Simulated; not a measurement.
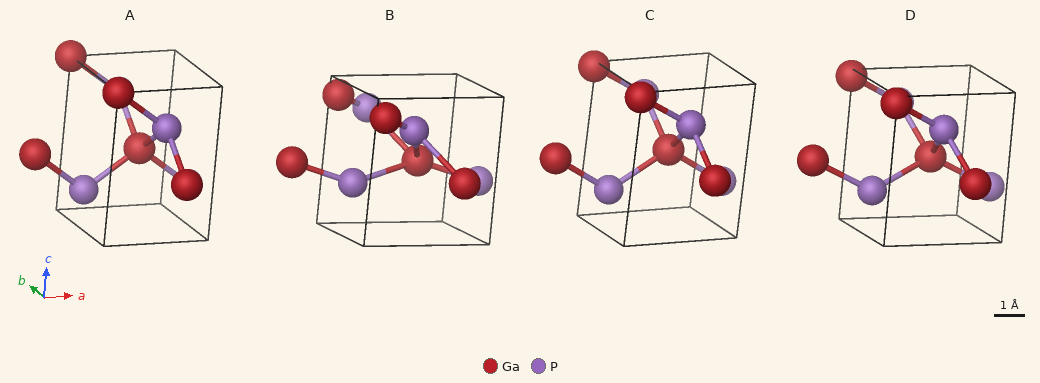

4 geometries from one relaxation of crystalline GaP (set up in P1), in shuffled order. The picture is a ball-and-stick view of the cell of the calculation, seen slightly off an axis.

Case: all atoms moved at random, sigma 0.4 Å for each component, cell strained at random, sigma 0.06; relaxed back.

All numbers below come from DFT r2SCAN, scalar-relativistic, plane waves, PAW. Set-up: plane-wave cutoff 500 eV; k-point mesh 6 × 6 × 4; occupations gaussian; smearing width 0.05 eV; no spin polarisation; cell and atoms relaxed; force threshold 0.01 eV/Å; at most 80 steps.

Put them in the order of the run, from the start to the converged end.

Answer. B, D, C, A. They are steps 0, 3, 5, 11, at +12.596 eV per cell of the calculation, +2.775 eV per cell of the calculation, +1.346 eV per cell of the calculation relative to the last. After 10 accepted moves (11 points after the start) the energy has fallen by 12.596 eV per cell of the calculation. The largest force component goes from 29 to 0.00085 eV/Å. The pressure goes from 29.25 to −0.01 GPa. The SCF was repeated once at an unchanged geometry on a basis and grid sized afresh for the cell, which shifted the energy by 0.8 meV per cell of the calculation at most. The largest move relative to the cell is that of a P atom, 0.80 Å along [0 1 −1]. Largest moves by element: P 0.80 Å, Ga 0.74 Å. The drawn cell changes as follows: a 4.637 → 3.858 Å (−16.8 %), b 3.616 → 3.856 Å (+6.6 %), c 5.460 → 5.446 Å (−0.3 %), α 101.9° → 90.0°, β 94.6° → 90.0°, γ 91.7° → 90.0°; the volume changes by −9.2 %. Among the contacts that change: Ga–P 3.830 → 2.361 Å, Ga–P 3.379 → 2.361 Å, P–P 2.940 → 3.854 Å, Ga–P 1.552 → 2.361 Å. New bonds form, among them: Ga–P (2.84 → 2.36 Å), Ga–P (3.38 → 2.36 Å), Ga–P (3.83 → 2.36 Å). Among the angles between lasting bonds that change: P–Ga–P 66.8° → 109.4°, Ga–P–Ga 143.9° → 109.4°, P–Ga–P 142.8° → 109.6°. Within 0.06 Å the space group is P1 at the start and F-43m at the end; at a tighter tolerance small leftover displacements or strains of the cell lower it. The run took 14 min on 1 thread of Intel(R) Xeon(R) Processor @ 2.50GHz (Skylake/Cascade Lake), on a shared host, peak memory 0.58 GiB.
